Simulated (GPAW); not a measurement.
# GaP (F-43m) in GPAW: equation of state

Aim: energy against volume of GaP in PBEsol, for its equilibrium volume and stiffness.

Everything below comes from runs of GPAW 26.7.0. Logs are shortened: lines on timing, memory, paths and dates and some standing lists are left out, and cuts for length are marked. The log counts tension as positive stress, the text compression.

**Measured values to compare with.**

“Phosphorous dimerization in GaP at high pressure”, 2017, arxiv:1709.06667 reports, for a bulk crystal of GaP: bulk modulus 87.5 ± 0.6 GPa.

How close the calculation comes is told below.

## (1) The structure

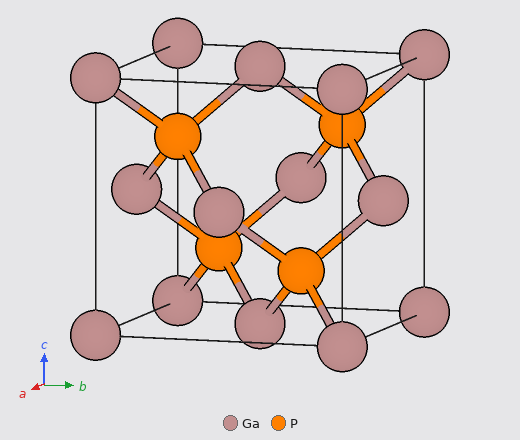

The structure, seen slightly off an axis (gallium pink, phosphorus orange).

## (2) Equation of state, PBEsol

Input file run.py:

```python
from ase import Atoms
from ase.eos import EquationOfState
from ase.io import Trajectory
from ase.units import GPa
from gpaw import GPAW, PW, setup_paths

setup_paths.insert(0, '.')

atoms = Atoms(['Ga', 'P'],
              cell=[[0.0, 2.72525, 2.72525],
                    [2.72525, 0.0, 2.72525],
                    [2.72525, 2.72525, 0.0]],
              scaled_positions=[[0.0, 0.0, 0.0],
                                [0.75, 0.75, 0.75]],
              pbc=True)

traj = Trajectory('eos.traj', 'w')
volumes, energies = [], []
for x in [0.94, 0.96, 0.98, 1.0, 1.02, 1.04, 1.06]:
    a = atoms.copy()
    a.set_cell(atoms.cell * x**(1 / 3), scale_atoms=True)
    calc = GPAW(mode=PW(600),
                xc='PBEsol',
                kpts={'size': (8, 8, 8), 'gamma': True},
                occupations={'name': 'fermi-dirac', 'width': 0.05},
                nbands=11,
                convergence={'density': 1e-05, 'energy': 1e-05},
                maxiter=150,
                txt=f'eos-{x:.2f}.txt')
    a.calc = calc
    energies.append(a.get_potential_energy(force_consistent=True))
    volumes.append(a.get_volume())
    p = -a.get_stress()[:3].mean() / GPa
    calc.write(f'eos-{x:.2f}.gpw')
    traj.write(a)
    print(f'{x:.2f} {volumes[-1]:10.4f} A^3 {energies[-1]:14.6f} eV {p:9.3f} GPa', flush=True)

v0, e0, B = EquationOfState(volumes, energies, eos='birchmurnaghan').fit()
print(f'V0 = {v0:.4f} A^3, E0 = {e0:.6f} eV, B0 = {B / GPa:.2f} GPa')
```

Potentials or basis: PAW data sets generated in the run's folder for this functional, pw.

Started as:

```sh
$ gpaw-setup -f PBEsol Ga P
$ OMP_NUM_THREADS=1 python run.py
```

The log of the run:

```text
__  _  _
 | _ |_)|_||  |
 |__||  | ||/\| - 26.7.0

Input parameters:
  mode=PW(ecut=600.0),
  convergence={'density': 1e-05, 'energy': 1e-05},
  kpts=MonkhorstPack(size=(8, 8, 8), gamma=True),
  maxiter=150,
  nbands=11,
  occupations=Occupations(name='fermi-dirac', width=0.05),
  xc=XC(name='PBEsol')

Diagonalizing LCAO Hamiltonian
Converting LCAO to pw mode

                    P

       Ga

Atoms  # Å, Bohr magnetons
|   | symbol |        x |        y |        z |    initial magnetic moments |
|---|--------|----------|----------|----------|-----------------------------|
| 0 |     Ga | 0.000000 | 0.000000 | 0.000000 | ( 0.0000,  0.0000,  0.0000) |
| 1 |      P | 4.032627 | 4.032627 | 4.032627 | ( 0.0000,  0.0000,  0.0000) |

Unit cell  # Å
| periodic |        x |        y |        z |  lengths |    angles |
|----------|----------|----------|----------|----------|-----------|
|      yes | 0.000000 | 2.688418 | 2.688418 | 3.801997 | 60.000000 |
|      yes | 2.688418 | 0.000000 | 2.688418 | 3.801997 | 60.000000 |
|      yes | 2.688418 | 2.688418 | 0.000000 | 3.801997 | 60.000000 |

Number of symmetries: 24
Symmetry operations  # r_c * U_cc + t_c -> r_c
|    | kind |            matrix            |
|----|------|------------------------------|
|  0 |  E   |  1, 0, 0,  0, 1, 0,  0, 0, 1 |
|  1 |  σ   |  1, 0, 0,  0, 0, 1,  0, 1, 0 |
|  2 |  σ   |  1, 0,-1,  0, 1,-1,  0, 0,-1 |
|  3 |  C3  |  1, 0,-1,  0, 0,-1,  0, 1,-1 |
|  4 |  C3  |  1,-1, 0,  0,-1, 1,  0,-1, 0 |
|  5 |  σ   |  1,-1, 0,  0,-1, 0,  0,-1, 1 |
|  6 |  σ   |  0, 1, 0,  1, 0, 0,  0, 0, 1 |
|  7 |  C3  |  0, 1, 0,  0, 0, 1,  1, 0, 0 |
|  8 |  C2  |  0, 1,-1,  1, 0,-1,  0, 0,-1 |
|  9 |  S4  |  0, 1,-1,  0, 0,-1,  1, 0,-1 |
| 10 |  C3  |  0, 0, 1,  1, 0, 0,  0, 1, 0 |
| 11 |  σ   |  0, 0, 1,  0, 1, 0,  1, 0, 0 |
| 12 |  S4  |  0, 0,-1,  1, 0,-1,  0, 1,-1 |
| 13 |  C3  |  0, 0,-1,  0, 1,-1,  1, 0,-1 |
| 14 |  S4  |  0,-1, 1,  1,-1, 0,  0,-1, 0 |
| 15 |  C2  |  0,-1, 1,  0,-1, 0,  1,-1, 0 |
| 16 |  C3  |  0,-1, 0,  1,-1, 0,  0,-1, 1 |
| 17 |  S4  |  0,-1, 0,  0,-1, 1,  1,-1, 0 |
| 18 |  S4  | -1, 1, 0, -1, 0, 1, -1, 0, 0 |
| 19 |  C3  | -1, 1, 0, -1, 0, 0, -1, 0, 1 |
| 20 |  C3  | -1, 0, 1, -1, 1, 0, -1, 0, 0 |
| 21 |  S4  | -1, 0, 1, -1, 0, 0, -1, 1, 0 |
| 22 |  σ   | -1, 0, 0, -1, 1, 0, -1, 0, 1 |
| 23 |  C2  | -1, 0, 0, -1, 0, 1, -1, 1, 0 |

BZ-sampling:
  Number of BZ points: 512
  Number of IBZ points: 29

  Monkhorst-Pack size: [8, 8, 8]
  Monkhorst-Pack shift: [0.0625, 0.0625, 0.0625]

K-points  # in reciprocal-cell coordinates
|     |                                coordinates |     weight |
|-----|--------------------------------------------|------------|
|   0 | (  0.00000000,   0.00000000,   0.00000000) | 0.00195312 |
|   1 | (  0.12500000,   0.12500000,   0.00000000) | 0.01171875 |
|   2 | (  0.12500000,   0.12500000,   0.12500000) | 0.01562500 |
|   3 | (  0.25000000,   0.12500000,   0.12500000) | 0.02343750 |
|   4 | (  0.25000000,   0.25000000,   0.00000000) | 0.01171875 |
|   5 | (  0.25000000,   0.25000000,   0.12500000) | 0.04687500 |
|   6 | (  0.25000000,   0.25000000,   0.25000000) | 0.01562500 |
|   7 | (  0.37500000,   0.25000000,  -0.37500000) | 0.04687500 |
|   8 | (  0.37500000,   0.25000000,   0.12500000) | 0.04687500 |
|   9 | (  0.37500000,   0.25000000,   0.25000000) | 0.04687500 |
| ... |                                            |            |
|  28 | (  0.50000000,   0.50000000,   0.50000000) | 0.00781250 |

Plane wave coefficients: 1316
Cutoff: 600.0 eV

Spin-components: 1 (collinear spins)
Bands:           11
Projectors:      10
Spin-degeneracy: 2
Datatype:        complex128

Parallelization:
  kpt:    1
  domain: 1
  band:   1

Density:
  Valence electrons: 8.0
  Components: 1
  Grid points: [24 24 24]
  Charge: 0.0  # |e|

Potential:
  Grid points: [24 24 24]

species:
  Ga:
    name:    Gallium
    Z:       31.0
    valence: 3
    core:    28
    charge:  0.0  # [|e|]
    compensation charges:
      type: gauss
      rc: 0.37  # [Å]
      lmax: 2
    cutoffs:
      filter: 2.06  # [Å]
      core: 4.17  # [Å]
    projectors
    | kind |    occ | energy [eV] | rcut [Å] |
    |------|--------|-------------|----------|
    |   4s |  2.000 |      -8.959 |    1.164 |
    |   4p |  1.000 |      -2.572 |    1.164 |
    |    s |        |      18.252 |    1.164 |
    |    p |        |      24.640 |    1.164 |
    |    d |        |       0.000 |    1.164 |

    Using partial waves for Ga as LCAO basis

  P:
    name:    Phosphorus
    Z:       15.0
    valence: 5
    core:    10
    charge:  0.0  # [|e|]
    compensation charges:
      type: gauss
      rc: 0.30  # [Å]
      lmax: 2
    cutoffs:
      filter: 1.69  # [Å]
      core: 1.81  # [Å]
    projectors
    | kind |    occ | energy [eV] | rcut [Å] |
    |------|--------|-------------|----------|
    |   3s |  2.000 |     -13.916 |    0.953 |
    |   3p |  3.000 |      -5.479 |    0.953 |
    |    s |        |      13.296 |    0.953 |
    |    p |        |      21.732 |    0.953 |
    |    d |        |       0.000 |    0.953 |

    Using partial waves for P as LCAO basis

Reference energy: -62131.327136  # eV

eigensolver:
[... 31 lines left out ...]

SCF iterations
|iter     | |      energy | eigst |  dens |
|---------|-|-------------|-------|-------|
|iter:   1| |   -9.980290 | -0.25 |       |
|iter:   2| |   -9.947222 | -2.34 | -0.85 |
|iter:   3| |   -9.788427 | -1.91 | -0.88 |
|iter:   4| |   -9.787934 | -3.37 | -1.54 |
|iter:   5| |   -9.788092 | -4.42 | -2.09 |
|iter:   6| |   -9.788120 | -5.73 | -2.80 |
|iter:   7| |   -9.788120c| -7.29 | -3.82 |
|iter:   8| |   -9.788120c| -7.66c| -4.34 |
|iter:   9| |   -9.788120c| -8.70c| -5.33c|

Converged in 9 steps
Energy contributions relative to reference atoms: (reference = -62131.327136)

Energy contributions:
  Kinetic:          29.362234
  Coulomb:         -25.640509
  Zero:              0.011002
  External:          0.000000
  Xc:              -13.520847
  Entropy:          -0.000000
  Spinorbit:         0.000000
  ----------------------------
  Free energy:      -9.788120
  Extrapolated:     -9.788120

dipole moment: (-10.579516, -10.579516, -10.579516)  # |e|*Ang

Fermi level: 6.009
Eigenvalues  # (at kpt = [0.000, 0.000, 0.000])
| band index |      eig [eV] | occ [0-2] |
|------------|---------------|-----------|
|          0 |        -7.502 |     2.000 |
|          1 |         5.304 |     2.000 |
|          2 |         5.304 |     2.000 |
|          3 |         5.304 |     2.000 |
|          4 |         7.460 |     0.000 |
|          5 |         9.160 |     0.000 |
|          6 |         9.160 |     0.000 |
|          7 |         9.160 |     0.000 |
|          8 |        14.141 |     0.000 |
|          9 |        15.025 |     0.000 |
|         10 |        15.026 |     0.000 |

Gap: 1.440 eV
Transition (v -> c):
  (s=0, k=0, n=3, [0.00, 0.00, 0.00]) -> (s=0, k=24, n=4, [0.50, 0.50, 0.00])
Direct/indirect transitions are different
Direct gap: 2.156 eV
Transition at: (s=0, k=0, n=3, [0.00, 0.00, 0.00])

Stress tensor  # eV/Ang^3
|         x |         y |         z |
|-----------|-----------|-----------|
| -0.035956 |  0.000000 |  0.000000 |
|  0.000000 | -0.035956 |  0.000000 |
|  0.000000 |  0.000000 | -0.035956 |

# Writing to eos-0.96.gpw (mode='')
```

Run time: 92 s. Hardware: 1 thread of AMD EPYC 7R43 (Zen 3), shared host; peak memory 0.19 GiB.

What came out:

* Equilibrium volume: 20.59 Å³/atom
* Bulk modulus: 87 GPa
* Pressure derivative of the bulk modulus: 4.6

Energy against volume, from the lowest point:
```tsv
volume (Å³/atom)	energy (meV/atom)
19.026	37.49
19.431	19.81
19.836	8.07
20.240	1.65
20.645	0.00
21.050	2.62
21.455	9.07
```

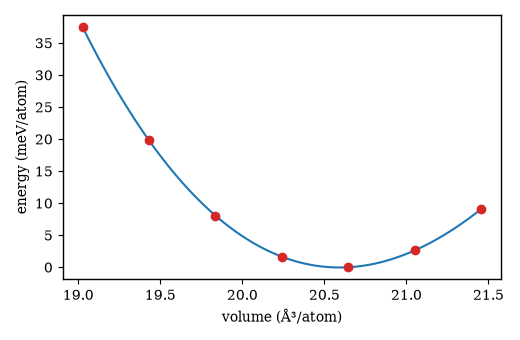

Energy against volume with the fitted curve.

Caveat: the data sets keep Ga 3d, Li 1s and Be 1s frozen, and some such compounds lay over 1.5 % in volume off other programs.

## (3) Against experiment

Step 2. Measured bulk modulus of GaP: 87.5 GPa (“Phosphorous dimerization in GaP at high pressure”, 2017, arxiv:1709.06667). This calculation gives 87 GPa (-0.4 %). The fit is for a static lattice scaled at fixed shape and fixed fractional positions.
